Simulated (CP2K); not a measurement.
**Energy of SnS along an even scaling of the cell**

System: SnS (Fm-3m, 2 atoms in the cell).
Method: Kohn-Sham DFT of a periodic cell, LDA, GTH-PADE with UZH-TZVP basis, no spin polarisation (CP2K 2026.2).

The 6 runs differ only in the geometry, by an even scaling of the cell at fixed fractional positions. The structure derives from an entry of the Crystallography Open Database.

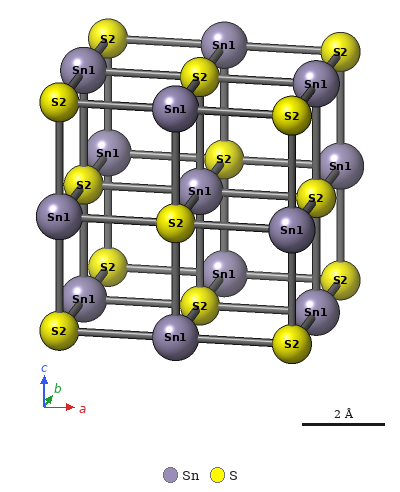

Figure 1. The structure of run 4 (ball-and-stick view of the cell 4 times as large as that of the calculation, set on its symmetry axes, seen slightly off an axis; atoms are numbered from 1 in the order of the input).

**Input of run 4**
```
&GLOBAL
  PROJECT sns_eos
  RUN_TYPE ENERGY_FORCE
  PRINT_LEVEL LOW
&END GLOBAL
&FORCE_EVAL
  METHOD QS
  STRESS_TENSOR ANALYTICAL
  &DFT
    BASIS_SET_FILE_NAME BASIS_MOLOPT_UZH
    POTENTIAL_FILE_NAME GTH_POTENTIALS
    WFN_RESTART_FILE_NAME previous-RESTART.kp
    &MGRID
      CUTOFF 450
      REL_CUTOFF 60
      NGRIDS 4
    &END MGRID
    &QS
      METHOD GPW
      EPS_DEFAULT 1.0E-10
    &END QS
    &KPOINTS
      SCHEME MONKHORST-PACK 8 8 8
      GAMMA_CENTERED T
      SYMMETRY T
      SYMMETRY_BACKEND SPGLIB
    &END KPOINTS
    &SCF
      SCF_GUESS RESTART
      EPS_SCF 1.0E-6
      MAX_SCF 100
      ADDED_MOS 10
      CHOLESKY OFF
      EPS_EIGVAL 1.0E-7
      &DIAGONALIZATION ON
        ALGORITHM STANDARD
      &END DIAGONALIZATION
      &MIXING ON
        METHOD BROYDEN_MIXING
        ALPHA 0.4
        BETA 1.5
        NBUFFER 8
      &END MIXING
      &SMEAR ON
        METHOD FERMI_DIRAC
        ELECTRONIC_TEMPERATURE 1160.45
      &END SMEAR
    &END SCF
    &XC
      &XC_FUNCTIONAL
        &LDA_X
        &END LDA_X
        &LDA_C_PW
        &END LDA_C_PW
      &END XC_FUNCTIONAL
    &END XC
    &PRINT
      &KPOINTS ON
      &END KPOINTS
      &MULLIKEN ON
      &END MULLIKEN
      &MO ON
        ENERGIES T
        OCCUPATION_NUMBERS T
        &EACH
          QS_SCF 0
        &END EACH
        ADD_LAST NUMERIC
      &END MO
    &END PRINT
  &END DFT
  &SUBSYS
    &CELL
      ABC 4.1283805154 4.1283805152 4.1283805153
      ALPHA_BETA_GAMMA 60.0000000010 60.0000000012 60.0000000003
      PERIODIC XYZ
    &END CELL
    &COORD
      Sn  4.1283805153 2.3835216018 1.6854042878
      S   0.0000000000 0.0000000000 0.0000000000
    &END COORD
    &KIND Sn
      BASIS_SET TZVP-MOLOPT-PBE-GTH-q4
      POTENTIAL GTH-PADE-q4
    &END KIND
    &KIND S
      BASIS_SET TZVP-MOLOPT-PBE-GTH-q6
      POTENTIAL GTH-PADE-q6
    &END KIND
    &PRINT
      &ATOMIC_COORDINATES ON
      &END ATOMIC_COORDINATES
      &CELL ON
      &END CELL
    &END PRINT
  &END SUBSYS
  &PRINT
    &FORCES ON
    &END FORCES
    &STRESS_TENSOR ON
    &END STRESS_TENSOR
  &END PRINT
&END FORCE_EVAL
```

Command:
```bash
OMP_NUM_THREADS=1 cp2k.psmp -i sns_eos.inp -o sns_eos.out
```

Run 3 has the same physical settings and fractional positions; its lattice vectors (Å) are:
```
   4.073694    0.000000    0.000000
   2.036847    3.527922    0.000000
   2.036847    1.175974    3.326157
```

**Results, with one run withheld**

```tsv
run	volume per atom (Å³)	free energy per atom, from the lowest run given (meV)	pressure (GPa)	gap on the mesh (eV)
1	22.926	0.00	0.30	0.72
2	23.413	1.12	−1.01	0.70
3	23.901	?	?	?
4	24.877	25.53	−4.17	0.55
5	25.365	39.53	−5.01	0.46
6	25.852	55.98	−5.77	0.39
```

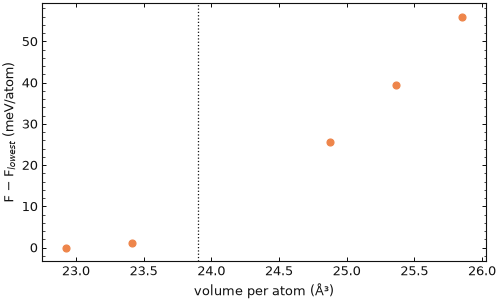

Figure 2. Free energy per atom of the runs given; the dotted line marks run 3.

Estimate the energy of run 3 from the others.

A cubic polynomial in V^(−2/3) (the Birch–Murnaghan form), fitted to the 5 runs given, misses them by at most 0.01 meV per atom. With x = V^(−2/3) − 0.11873 Å⁻², it reads F = 15.351 − 6424.9 x + 6.6794e+05 x² + 38599 x³ (meV per atom). At run 3 it gives 5.99 meV per atom, and the run itself gives 6.00. The slope of the fit gives a pressure −dF/dV of −2.17 GPa there, and the run prints −2.18 GPa. The fit has its minimum at 23.030 Å³ per atom, where V d²F/dV² gives 63.1 GPa: the bulk modulus at this level, since symmetry fixes the shape and the positions. The gap on the mesh goes, without turning, from 0.72 eV in run 1 to 0.39 eV in run 6; run 3 has 0.68 eV. These are gaps of this functional on this mesh, which can miss the band edges; they aren't the measured gap.

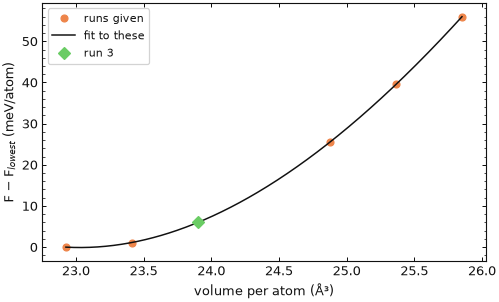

Figure 3. The fit and the withheld run.

**Some lines of the output (run 3)**
```
[...]
 CELL| Volume [angstrom^3]:                                            47.802440
 CELL_REF| Volume [angstrom^3]:                                        47.802440
                        Smear method:                                FERMI_DIRAC
  Step     Update method      Time    Convergence         Total energy    Change
  Fermi energy:                                                 0.18600748022850
  Total energy:                                               -13.83239612223863
  Total energy (extrapolated to T->0):                        -13.83236130191603
 MO| E(Fermi):            0.186007 a.u.          5.061521 eV
 MO| Band gap:            0.292208 a.u.          7.951386 eV
 MO| Band gap:            0.269915 a.u.          7.344756 eV
```

Run times: 6 timed runs behind this (LDA single point; inputs of 2 atoms) took 12 to 19 s of wall time each (median 15 s), on one thread of Arm Neoverse V1. The hosts were shared, so the times are rough.
